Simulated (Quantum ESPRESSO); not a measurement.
# Projected density-of-states run, with input and output: AlRu (part 2 of 2)

The same run, continued: AlRu (P-1, 2 atoms in the cell); Kohn-Sham DFT of a periodic cell, r2SCAN with D3(BJ), PseudoDojo 0.5 SR PBE stringent, spin-polarised (Quantum ESPRESSO 7.5); cutoff 1142.88 eV, 4×4×4 k-mesh, fermi-dirac of 0.05 eV, collinear spins. The structure derives from an entry of the Crystallography Open Database.

Geometry of the input (Å; fractional positions):
```
3.0643  0.0097  -0.0396
0.0097  2.9403  -0.0606
-0.0396  -0.0606  2.9734
Ru 0.5000  0.5000  0.5000
Al 0.0000  0.0000  0.0000
```

### Output, continued
```
   -55.6867 -25.6138 -25.4800 -25.4611  10.9178  12.4867  12.9318  15.1728
    15.4230  17.5284  19.4632  24.3687  25.4817  26.1534  26.9356  30.8672
    35.8297  37.8597  38.6467

          k = 0.2460 0.2546-0.2492 (  2358 PWs)   bands (ev):

   -55.6977 -25.4971 -25.4869 -25.4668   9.5069  13.3787  13.5582  15.1745
    15.2553  15.3120  22.6191  22.8179  24.0753  29.1279  29.7528  30.1190
    34.6414  35.5467  39.4747

          k = 0.2516-0.5221-0.0073 (  2352 PWs)   bands (ev):

   -55.6957 -25.6423 -25.4926 -25.3324  10.7109  11.7132  14.2886  14.9392
    15.1628  16.1139  19.2695  24.4390  24.5987  29.3384  29.8855  31.6158
    34.7099  35.0549  36.9519

          k = 0.2549-0.5168 0.2505 (  2339 PWs)   bands (ev):

   -55.6849 -25.6246 -25.4810 -25.4611  10.9532  12.5742  12.9219  15.1208
    15.4512  17.5391  19.5722  24.3443  25.3318  25.9248  26.6445  31.3211
    36.0343  38.1418  38.6871

          k = 0.2450-0.5327-0.5229 (  2355 PWs)   bands (ev):

   -55.6744 -25.6098 -25.5900 -25.4635  10.8880  12.5167  12.6994  15.1987
    18.5063  18.5664  19.0434  22.0190  22.6840  26.5630  28.2273  28.9095
    33.4820  38.6494  40.0171

          k = 0.2483-0.5274-0.2651 (  2356 PWs)   bands (ev):

   -55.6852 -25.6250 -25.4782 -25.4627  10.9885  12.4204  12.8909  15.2170
    15.3793  17.5555  19.6314  24.3118  25.6235  26.0976  27.0044  30.6739
    35.6537  37.3271  38.6437

          k = 0.2508-0.2614-0.0020 (  2348 PWs)   bands (ev):

   -55.7083 -25.5104 -25.4941 -25.3447   8.7750  12.9608  13.7220  14.8240
    15.7966  16.0620  20.5041  22.6365  26.8617  27.6918  31.9334  33.1119
    34.0415  36.0134  36.2090

          k = 0.2541-0.2561 0.2558 (  2346 PWs)   bands (ev):

   -55.6975 -25.4994 -25.4875 -25.4657   9.6266  13.3269  13.6107  15.1855
    15.2525  15.2740  22.3628  22.5960  24.1127  29.1104  29.8513  30.2948
    34.8030  35.7904  40.1853

          k = 0.2442-0.2720-0.5176 (  2355 PWs)   bands (ev):

   -55.6868 -25.6138 -25.4799 -25.4616  10.9232  12.5092  12.9439  15.1325
    15.4646  17.5254  19.4477  24.2951  25.3584  26.1108  26.9575  31.1213
    35.9956  37.9563  38.5544

          k = 0.2475-0.2667-0.2598 (  2353 PWs)   bands (ev):

   -55.6975 -25.4981 -25.4944 -25.4618   9.6829  13.4420  13.4981  15.0184
    15.2296  15.4549  22.4173  22.5930  23.8496  29.1243  29.8370  30.2996
    35.0960  35.8421  40.2965

          k =-0.5001 0.0015-0.0066 (  2356 PWs)   bands (ev):

   -55.7134 -25.6319 -25.3639 -25.3192  10.4104  10.7581  13.5857  14.8647
    15.1911  17.1416  18.7976  24.6149  28.7632  29.2864  30.7305  31.0021
    31.3106  35.1930  37.8285

          k =-0.4968 0.0068 0.2512 (  2334 PWs)   bands (ev):

   -55.7023 -25.6133 -25.4878 -25.3173  10.4842  11.7112  14.2488  14.8815
    15.3184  16.2266  18.7116  24.4119  25.0150  29.3122  30.1495  32.0468
    35.0930  35.4431  36.9306

          k =-0.5068-0.0091-0.5223 (  2340 PWs)   bands (ev):

   -55.6916 -25.6188 -25.5944 -25.3064  10.1507  13.3259  14.9565  15.4283
    15.4764  15.5387  18.2337  22.2833  23.6353  28.9945  32.0999  32.4222
    33.3363  36.4341  37.1002

          k =-0.5009 0.2622-0.0013 (  2340 PWs)   bands (ev):

   -55.7007 -25.6113 -25.4826 -25.3361  10.5240  11.7288  14.3316  14.9215
    15.2058  16.1427  18.7262  24.6979  25.0434  29.1338  29.8904  31.8363
    35.0822  35.6425  36.7871

          k =-0.4976 0.2675 0.2565 (  2339 PWs)   bands (ev):

   -55.6900 -25.5937 -25.4859 -25.4517  10.7687  12.6461  13.0300  15.0513
    15.6329  17.3975  19.0096  24.4710  25.1997  26.3621  26.6940  31.5875
    36.7678  38.2553  38.8522

          k =-0.5075 0.2516-0.5170 (  2342 PWs)   bands (ev):

   -55.6793 -25.6006 -25.5765 -25.4511  10.7968  12.5789  12.6865  15.2558
    18.2963  18.5601  18.9664  22.0752  22.4220  26.1829  28.6770  29.1558
    34.2769  39.4114  41.1776

          k =-0.5042 0.2569-0.2591 (  2356 PWs)   bands (ev):

   -55.6903 -25.5944 -25.4792 -25.4556  10.7981  12.4044  13.0122  15.2053
    15.4888  17.4540  19.0511  24.4093  25.6334  26.5950  27.4490  30.5200
    36.0875  37.5658  37.9657

          k =-0.4986-0.5198-0.0172 (  2346 PWs)   bands (ev):

   -55.6883 -25.6281 -25.5906 -25.3237  10.2054  13.3750  15.0841  15.3442
    15.4385  15.4410  18.3002  22.4998  23.6948  28.6723  32.0634  32.1481
    33.3285  36.2532  36.9575

          k =-0.4953-0.5145 0.2406 (  2346 PWs)   bands (ev):

   -55.6777 -25.6117 -25.5746 -25.4530  10.8233  12.6119  12.6425  15.2464
    18.3567  18.6003  18.9250  22.2118  22.3819  26.2460  28.5974  29.0295
    34.0847  39.0825  40.8726

          k =-0.5052-0.5304-0.5329 (  2354 PWs)   bands (ev):

   -55.6672 -25.5979 -25.5779 -25.5584  11.5213  11.5976  11.7060  18.3249
    18.6122  19.9914  20.9145  21.1694  21.7227  25.4535  26.0143  26.3492
    29.7879  44.7658  44.8091

 ------ SPIN DOWN ----------

          k = 0.0000 0.0000 0.0000 (  2357 PWs)   bands (ev):

   -55.7288 -25.4231 -25.3803 -25.3365   6.4592  12.7843  12.8255  16.5650
    16.7831  16.9582  22.7276  23.7205  24.0995  28.4630  28.5653  33.7363
    36.6042  37.1014  38.0632

          k = 0.0033 0.0053 0.2578 (  2351 PWs)   bands (ev):

   -55.7176 -25.5113 -25.4086 -25.3351   7.7104  12.9949  13.2068  15.4242
    15.8939  16.8765  20.3396  24.9232  26.0422  26.3971  30.6466  34.1594
    35.0156  37.7606  38.4257

          k =-0.0066-0.0106-0.5156 (  2350 PWs)   bands (ev):

   -55.7065 -25.6472 -25.3962 -25.3243  10.4559  11.1304  13.6715  14.5714
    15.1194  17.0053  19.3574  24.4982  28.0120  29.1033  30.5199  31.3127
    31.4454  34.6791  37.2859

          k =-0.0008 0.2607 0.0053 (  2352 PWs)   bands (ev):

   -55.7160 -25.5060 -25.4085 -25.3525   7.7319  13.0725  13.2331  15.4356
    15.8220  16.7919  20.5365  24.9486  25.7623  26.3947  30.5713  34.2961
    34.9166  37.9774  38.3546

          k = 0.0026 0.2660 0.2631 (  2356 PWs)   bands (ev):

   -55.7051 -25.5101 -25.4729 -25.3942   8.9276  13.0576  13.7118  15.1287
    15.4399  15.9004  20.6547  22.6397  26.8584  27.1980  32.3872  33.2114
    33.8118  35.5473  36.1887

          k =-0.0074 0.2501-0.5103 (  2351 PWs)   bands (ev):

   -55.6941 -25.6267 -25.4724 -25.3818  10.7588  11.7614  14.4422  14.8307
    15.1397  15.9141  19.1720  24.5898  25.4467  28.9654  29.2486  31.1239
    34.5015  35.8221  36.4677

          k =-0.0041 0.2554-0.2525 (  2342 PWs)   bands (ev):

   -55.7050 -25.5003 -25.4786 -25.3942   8.7213  13.0498  13.9804  14.9022
    15.6124  15.7809  20.7223  23.3827  26.5554  26.9093  31.6099  33.3346
    33.9300  35.9056  36.4997

          k = 0.0015-0.5214-0.0106 (  2354 PWs)   bands (ev):

   -55.7032 -25.6569 -25.3941 -25.3402  10.4792  11.2696  13.7351  14.5404
    14.9948  16.9374  19.5608  24.5110  28.0118  28.8098  30.5799  31.2071
    31.4770  34.4864  36.9944

          k = 0.0048-0.5161 0.2472 (  2352 PWs)   bands (ev):

   -55.6925 -25.6382 -25.4743 -25.3798  10.8081  11.7623  14.4418  14.7986
    15.1481  15.9153  19.3125  24.5029  25.3561  29.0299  29.3058  31.0111
    34.3553  35.5864  36.5725

          k =-0.0051-0.5320-0.5262 (  2362 PWs)   bands (ev):

   -55.6819 -25.6219 -25.6019 -25.3674  10.3391  13.4742  15.0596  15.1126
    15.1200  15.7769  18.5263  22.7913  24.0618  28.0168  31.3135  31.9493
    33.4742  35.8303  36.6463

          k = 0.2501-0.0008 0.0033 (  2340 PWs)   bands (ev):

   -55.7209 -25.5279 -25.3724 -25.3279   7.6527  12.7907  13.1811  15.5960
    15.8931  17.0373  19.8003  25.7089  26.0820  26.3177  30.7327  34.4182
    35.0647  37.0213  38.3648

          k = 0.2534 0.0045 0.2611 (  2339 PWs)   bands (ev):

   -55.7100 -25.5167 -25.4955 -25.3264   8.8036  12.9244  13.6076  14.7838
    15.8744  16.1800  20.4700  22.2982  26.8962  28.0713  32.0668  33.1007
    34.1403  35.8347  36.4162

          k = 0.2434-0.0114-0.5123 (  2343 PWs)   bands (ev):

   -55.6991 -25.6328 -25.4961 -25.3155  10.6225  11.6940  14.2123  14.8957
    15.2949  16.1976  19.1166  24.1769  24.7226  29.4414  30.1121  31.9211
    34.8373  35.0755  37.0767

          k = 0.2468-0.0061-0.2545 (  2342 PWs)   bands (ev):

   -55.7101 -25.5117 -25.4984 -25.3263   8.6724  12.9321  13.7768  14.6448
    15.9785  16.1056  20.4872  22.7762  26.6996  27.8434  31.6328  33.2182
    34.1555  35.8337  36.8782

          k = 0.2493 0.2599 0.0086 (  2348 PWs)   bands (ev):

   -55.7085 -25.5117 -25.4929 -25.3445   8.7482  12.9666  13.7581  14.7502
    15.8489  16.0547  20.5145  22.7520  26.7128  27.7263  31.7864  33.3559
    33.9407  35.6079  36.7674

          k = 0.2526 0.2652 0.2664 (  2350 PWs)   bands (ev):

   -55.6976 -25.5049 -25.4885 -25.4622   9.7589  13.4156  13.5248  15.0273
    15.2239  15.4230  22.3173  22.4270  23.8154  29.3647  29.9545  30.1944
    35.1580  36.0204  40.1039

          k = 0.2427 0.2493-0.5070 (  2349 PWs)   bands (ev):

   -55.6868 -25.6135 -25.4803 -25.4614  10.9177  12.4867  12.9320  15.1730
    15.4222  17.5284  19.4630  24.3688  25.4816  26.1532  26.9356  30.8670
    35.8293  37.8595  38.6467

          k = 0.2460 0.2546-0.2492 (  2358 PWs)   bands (ev):

   -55.6979 -25.4973 -25.4870 -25.4669   9.5067  13.3787  13.5580  15.1749
    15.2549  15.3118  22.6188  22.8176  24.0753  29.1279  29.7527  30.1190
    34.6410  35.5464  39.4746

          k = 0.2516-0.5221-0.0073 (  2352 PWs)   bands (ev):

   -55.6959 -25.6426 -25.4928 -25.3322  10.7107  11.7130  14.2884  14.9387
    15.1629  16.1143  19.2697  24.4387  24.5985  29.3380  29.8857  31.6157
    34.7097  35.0546  36.9518

          k = 0.2549-0.5168 0.2505 (  2339 PWs)   bands (ev):

   -55.6850 -25.6249 -25.4812 -25.4610  10.9532  12.5740  12.9216  15.1206
    15.4514  17.5390  19.5724  24.3439  25.3318  25.9246  26.6443  31.3209
    36.0346  38.1418  38.6867

          k = 0.2450-0.5327-0.5229 (  2355 PWs)   bands (ev):

   -55.6746 -25.6100 -25.5898 -25.4637  10.8880  12.5165  12.6992  15.1987
    18.5061  18.5663  19.0432  22.0190  22.6840  26.5629  28.2272  28.9094
    33.4819  38.6492  40.0170

          k = 0.2483-0.5274-0.2651 (  2356 PWs)   bands (ev):

   -55.6853 -25.6253 -25.4784 -25.4625  10.9883  12.4202  12.8908  15.2168
    15.3796  17.5550  19.6313  24.3118  25.6235  26.0974  27.0042  30.6738
    35.6533  37.3269  38.6437

          k = 0.2508-0.2614-0.0020 (  2348 PWs)   bands (ev):

   -55.7084 -25.5107 -25.4944 -25.3445   8.7748  12.9606  13.7220  14.8233
    15.7971  16.0621  20.5041  22.6360  26.8616  27.6919  31.9332  33.1117
    34.0414  36.0134  36.2089

          k = 0.2541-0.2561 0.2558 (  2346 PWs)   bands (ev):

   -55.6976 -25.4995 -25.4876 -25.4658   9.6264  13.3268  13.6107  15.1856
    15.2525  15.2736  22.3627  22.5959  24.1126  29.1102  29.8510  30.2945
    34.8031  35.7902  40.1858

          k = 0.2442-0.2720-0.5176 (  2355 PWs)   bands (ev):

   -55.6869 -25.6135 -25.4802 -25.4619  10.9230  12.5091  12.9439  15.1327
    15.4637  17.5255  19.4476  24.2949  25.3582  26.1108  26.9574  31.1211
    35.9954  37.9563  38.5541

          k = 0.2475-0.2667-0.2598 (  2353 PWs)   bands (ev):

   -55.6977 -25.4980 -25.4947 -25.4619   9.6828  13.4419  13.4980  15.0186
    15.2290  15.4550  22.4172  22.5929  23.8496  29.1241  29.8368  30.2994
    35.0958  35.8420  40.2963

          k =-0.5001 0.0015-0.0066 (  2356 PWs)   bands (ev):

   -55.7135 -25.6322 -25.3638 -25.3193  10.4102  10.7581  13.5857  14.8647
    15.1904  17.1419  18.7976  24.6149  28.7629  29.2861  30.7306  31.0021
    31.3101  35.1927  37.8285

          k =-0.4968 0.0068 0.2512 (  2334 PWs)   bands (ev):

   -55.7024 -25.6135 -25.4875 -25.3176  10.4841  11.7110  14.2487  14.8818
    15.3174  16.2269  18.7116  24.4119  25.0149  29.3122  30.1491  32.0466
    35.0931  35.4429  36.9304

          k =-0.5068-0.0091-0.5223 (  2340 PWs)   bands (ev):

   -55.6917 -25.6185 -25.5946 -25.3067  10.1507  13.3259  14.9569  15.4279
    15.4768  15.5375  18.2336  22.2834  23.6355  28.9941  32.1000  32.4220
    33.3361  36.4338  37.1000

          k =-0.5009 0.2622-0.0013 (  2340 PWs)   bands (ev):

   -55.7009 -25.6116 -25.4829 -25.3358  10.5238  11.7286  14.3315  14.9208
    15.2061  16.1430  18.7263  24.6977  25.0431  29.1335  29.8906  31.8362
    35.0820  35.6422  36.7869

          k =-0.4976 0.2675 0.2565 (  2339 PWs)   bands (ev):

   -55.6901 -25.5940 -25.4859 -25.4518  10.7685  12.6460  13.0297  15.0512
    15.6331  17.3973  19.0097  24.4707  25.1996  26.3620  26.6938  31.5873
    36.7677  38.2550  38.8524

          k =-0.5075 0.2516-0.5170 (  2342 PWs)   bands (ev):

   -55.6795 -25.6004 -25.5767 -25.4514  10.7968  12.5787  12.6864  15.2558
    18.2961  18.5597  18.9663  22.0750  22.4222  26.1826  28.6770  29.1557
    34.2767  39.4111  41.1773

          k =-0.5042 0.2569-0.2591 (  2356 PWs)   bands (ev):

   -55.6904 -25.5947 -25.4792 -25.4557  10.7980  12.4043  13.0120  15.2052
    15.4890  17.4537  19.0511  24.4092  25.6333  26.5949  27.4489  30.5198
    36.0873  37.5657  37.9655

          k =-0.4986-0.5198-0.0172 (  2346 PWs)   bands (ev):

   -55.6885 -25.6284 -25.5909 -25.3234  10.2051  13.3750  15.0836  15.3444
    15.4389  15.4407  18.3006  22.4994  23.6943  28.6724  32.0632  32.1479
    33.3285  36.2530  36.9573

          k =-0.4953-0.5145 0.2406 (  2346 PWs)   bands (ev):

   -55.6779 -25.6120 -25.5749 -25.4528  10.8230  12.6118  12.6425  15.2463
    18.3571  18.6001  18.9248  22.2115  22.3816  26.2460  28.5972  29.0293
    34.0847  39.0824  40.8724

          k =-0.5052-0.5304-0.5329 (  2354 PWs)   bands (ev):

   -55.6673 -25.5981 -25.5777 -25.5587  11.5211  11.5976  11.7058  18.3250
    18.6122  19.9909  20.9146  21.1691  21.7225  25.4533  26.0142  26.3491
    29.7878  44.7656  44.8090

     the Fermi energy is    16.9465 ev

!    total energy              =    -192.96017382 Ry
     estimated scf accuracy    <          9.2E-09 Ry
     smearing contrib. (-TS)   =      -0.00049935 Ry
     internal energy E=F+TS    =    -192.95967447 Ry

     The total energy is F=E-TS. E is the sum of the following terms:
     one-electron contribution =     -68.43659209 Ry
     hartree contribution      =      44.42339082 Ry
     xc contribution           =     -22.34506969 Ry
     ewald contribution        =    -146.57347033 Ry
     DFT-D3 Dispersion         =      -0.02793318 Ry

     total magnetization       =    -0.00 Bohr mag/cell
     absolute magnetization    =     0.00 Bohr mag/cell

     convergence has been achieved in  17 iterations

     Forces acting on atoms (cartesian axes, Ry/au):

     atom    1 type  1   force =     0.00000045   -0.00000002   -0.00000013
     atom    2 type  2   force =    -0.00000045    0.00000002    0.00000013

     Total force =     0.000001     Total SCF correction =     0.000003
     SCF correction compared to forces is large: reduce conv_thr to get better values

=------------------------------------------------------------------------------=
   JOB DONE.
=------------------------------------------------------------------------------=
```

### File projwfc.out
```
This program is part of the open-source Quantum ESPRESSO suite
     for quantum simulation of materials; please cite
         "P. Giannozzi et al., J. Phys.:Condens. Matter 21 395502 (2009);
         "P. Giannozzi et al., J. Phys.:Condens. Matter 29 465901 (2017);
         "P. Giannozzi et al., J. Chem. Phys. 152 154105 (2020);
          URL
     in publications or presentations arising from this work. More details at

     ./tmp/pwscf.save/

     WARNING: libxc functional with ID  497 depends
      on external parameters: check the user_guide of
      QE if you need to modify them or to check their
      default values.

     WARNING: libxc functional with ID  498 depends
      on external parameters: check the user_guide of
      QE if you need to modify them or to check their
      default values.

     IMPORTANT: XC functional enforced from input :
     Exchange-correlation= R2SCAN
                           (   0   0   0   0   0 497 498)
     Any further DFT definition will be discarded
     Please, verify this is what you really want

     G-vector sticks info
     --------------------
     sticks:   dense  smooth     PW     G-vecs:    dense   smooth      PW
     Sum         861     861    259                18819    18819    3173

     Using Slab Decomposition

     Reading meta-gga kinetic term

     Optimized tetrahedron method (read from file)
     [opt_tetra]  Optimized tetrahedron method is used.

     Calling projwave ....

  Problem Sizes
  natomwfc =           14
  nbnd     =           19
  nkstot   =          224
  npwx     =         2365
  nkb      =           36

     Atomic states used for projection
     (read from pseudopotential files):

     state #   1: atom   1 (Ru ), wfc  1 (l=0 m= 1)
     state #   2: atom   1 (Ru ), wfc  2 (l=1 m= 1)
     state #   3: atom   1 (Ru ), wfc  2 (l=1 m= 2)
     state #   4: atom   1 (Ru ), wfc  2 (l=1 m= 3)
     state #   5: atom   1 (Ru ), wfc  3 (l=2 m= 1)
     state #   6: atom   1 (Ru ), wfc  3 (l=2 m= 2)
     state #   7: atom   1 (Ru ), wfc  3 (l=2 m= 3)
     state #   8: atom   1 (Ru ), wfc  3 (l=2 m= 4)
     state #   9: atom   1 (Ru ), wfc  3 (l=2 m= 5)
     state #  10: atom   1 (Ru ), wfc  4 (l=0 m= 1)
     state #  11: atom   2 (Al ), wfc  1 (l=0 m= 1)
     state #  12: atom   2 (Al ), wfc  2 (l=1 m= 1)
     state #  13: atom   2 (Al ), wfc  2 (l=1 m= 2)
     state #  14: atom   2 (Al ), wfc  2 (l=1 m= 3)

[... projections at each k point ...]
Lowdin Charges:

     Atom #   1: total charge =  16.0490, s =  2.4115, p =  5.9708, d =  7.6666,
                 spin up      =   8.0244, s =  1.2058,
                 spin up      =   8.0244, p =  2.9854, pz=  0.9952, px=  0.9949, py=  0.9953,
                 spin up      =   8.0244, d =  3.8332, dz2=  0.6908, dxz=  0.8303, dyz=  0.8014, dx2-y2=  0.6889, dxy=  0.8218,
                 spin down    =   8.0245, s =  1.2058,
                 spin down    =   8.0245, p =  2.9854, pz=  0.9952, px=  0.9949, py=  0.9953,
                 spin down    =   8.0245, d =  3.8334, dz2=  0.6908, dxz=  0.8303, dyz=  0.8014, dx2-y2=  0.6889, dxy=  0.8219,
                 polarization =  -0.0001, s = -0.0000, p = -0.0000, d = -0.0001,
     Atom #   2: total charge =   2.8347, s =  0.7591, p =  2.0756, d =  0.0000,
                 spin up      =   1.4174, s =  0.3795,
                 spin up      =   1.4174, p =  1.0378, pz=  0.3464, px=  0.3435, py=  0.3478,
                 spin up      =   1.4174, d =  0.0000, dz2=  0.0000, dxz=  0.0000, dyz=  0.0000, dx2-y2=  0.0000, dxy=  0.0000,
                 spin down    =   1.4174, s =  0.3795,
                 spin down    =   1.4174, p =  1.0378, pz=  0.3464, px=  0.3435, py=  0.3478,
                 spin down    =   1.4174, d =  0.0000, dz2=  0.0000, dxz=  0.0000, dyz=  0.0000, dx2-y2=  0.0000, dxy=  0.0000,
                 polarization =  -0.0000, s =  0.0000, p = -0.0000, d =  0.0000,
     Spilling Parameter:   0.0061

=------------------------------------------------------------------------------=
   JOB DONE.
=------------------------------------------------------------------------------=
```

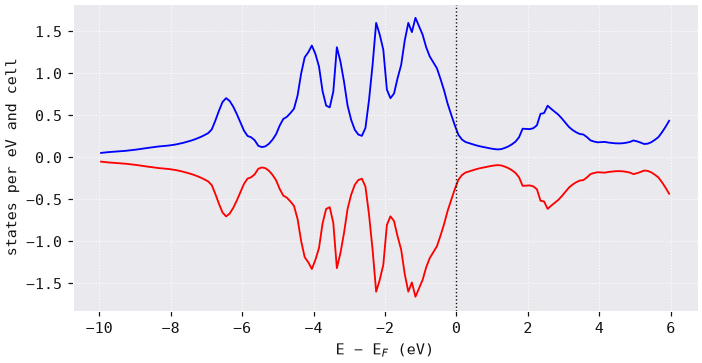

Density of states from the levels on the mesh of the run, whose fine structure reflects that mesh, with energies from the Fermi level of the run (spin down drawn downwards). At the top of the window the curve may fall because the computed bands end.

### Key numbers

| quantity | value |
| --- | --- |
| outcome | converged |
| space group (tolerance 0.01 Å) | P-1 (2) |
| electrons treated | 19 |
| free energy | −2625.3569 eV |
| Fermi energy | 16.947 eV |
| gap on the k-point mesh | none (metallic) |
| net moment of the cell | 0.00 μB |
| integrated absolute moment | 0.00 μB |
| largest force (length of the vector) | under 0.001 eV/Å |
| wall time | 6.5 min |
| peak memory | 0.19 GiB |

### Remarks

Settings noted for this run: nosym set to true; diagonalization set to rmm-davidson. Also noted for this run: potentials made for another functional; known fault: meta-GGA on potentials with a model core. Notes on the run: SCF correction compared to forces is large. Points of doubt noted for this run: coarse mesh; meta gga on potentials with a model core; potentials made for another functional. The k-point mesh may be coarse for a cell of this size, so the results may not be converged.

Hardware used: one thread of Arm Neoverse V2. The host was shared with other jobs.
